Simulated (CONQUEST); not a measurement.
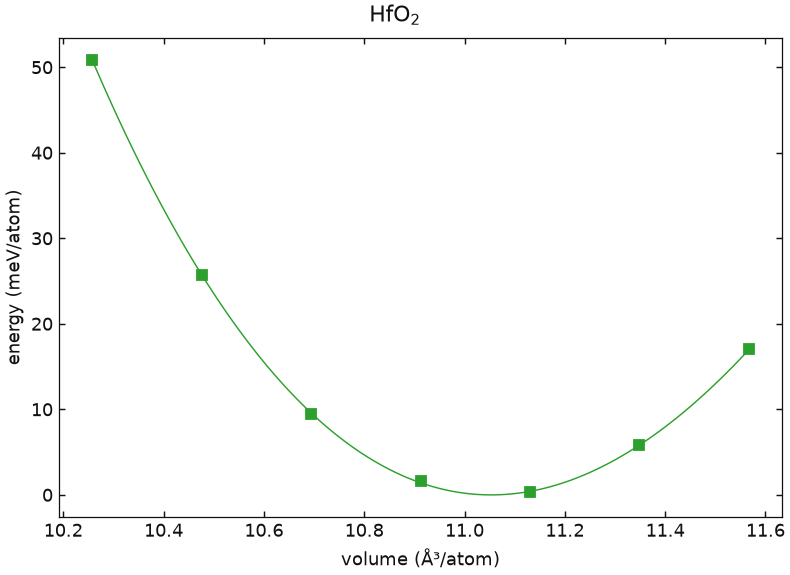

Calculation (CONQUEST 1.3): DFT in numerical atomic orbitals with pseudopotentials, no spin polarisation; energies at scaled volumes of the given cell, shape and fractions fixed, counted from the fit's minimum, third-order Birch-Murnaghan fit. Level: PBEsol.

- k mesh: 8×8×5
- occupations: Fermi–Dirac
- smearing width: 0.05 eV
- potentials: PseudoDojo NC PBEsol
- program settings: basis DZP, grid points 40,40,60

Cell as given: a = 3.558 Å, b = 3.558 Å, c = 5.172 Å, α = 90.00°, β = 90.00°, γ = 90.00°; 6 atoms.

Figure. Energy against volume for HfO₂, space group P4_2/nmc (No. 137).

A third-order Birch–Murnaghan fit gives V0 = 11.05 Å³/atom, B0 = 248 GPa and B′ = 4.6. The energy is 50.82 meV/atom at volume 10.26 Å³/atom and 17.05 meV/atom at 11.57 Å³/atom; the lowest computed point is at volume 11.13 Å³/atom (0.38 meV/atom).

Caveats: the atomic fractions, and in a volume scan the shape, are frozen while scaling, which makes layered, chain and framework solids too stiff.

The PBEsol equation of state behind this needed 13 min of wall time on one thread of AMD EPYC 9R45 (Zen 5). The host was shared with other jobs.
